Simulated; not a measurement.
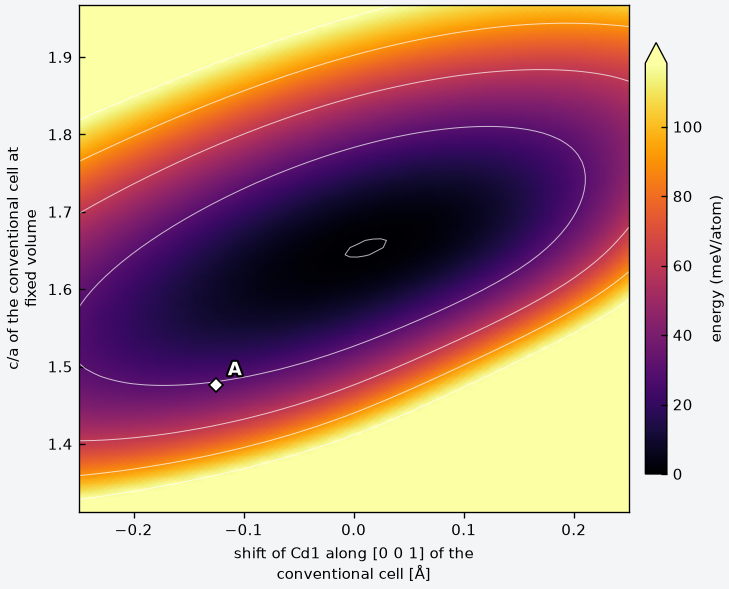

CdTe (P6_3mc, No. 186; 4 atoms in the cell). The energy is mapped over a free internal coordinate and the cell. First axis: shift of Cd1 along [0 0 1] of the conventional cell, Cartesian (0 0 1), its symmetry partners moved as symmetry demands (measured in the relaxed cell). Second axis: c/a of the conventional cell at fixed volume. Nothing is relaxed (all other coordinates fixed). Grid: 5 × 5 points. Points are written as (first, second). Energies are in meV/atom, from the lowest grid point. The band gap closes in part of the range. All numbers below come from an electronic-structure code, DFT PBE, scalar-relativistic, plane waves, PAW. Settings: cutoff 420 eV, k-mesh 9×9×4 in the order of the run's cell vectors, gaussian smearing 0.05 eV, no spin polarisation.

In the figure: a smooth colour map with a few white contour lines, one colour for all values above the top of the scale, the point A. Between grid points the surface is interpolated.

Is A at rest? If not, where is it pushed?

Answer. A, at (−0.125 Å, 1.476), is not a stationary point. The computed force is 83 meV/atom for each Å towards smaller values of the first coordinate and 470 meV/atom for each unit towards larger values of the second coordinate.

PAW datasets: the set soft_1.

The run behind this (4 atoms in its input) took 17 min on one thread of Arm Neoverse N1. Launch command: `dft run input.yaml --threads 1 --pin off --max-ram 2048MiB --backend cpu --events-out ev --progress --plain --runs-dir out`. The host was shared, and the program was a development build.
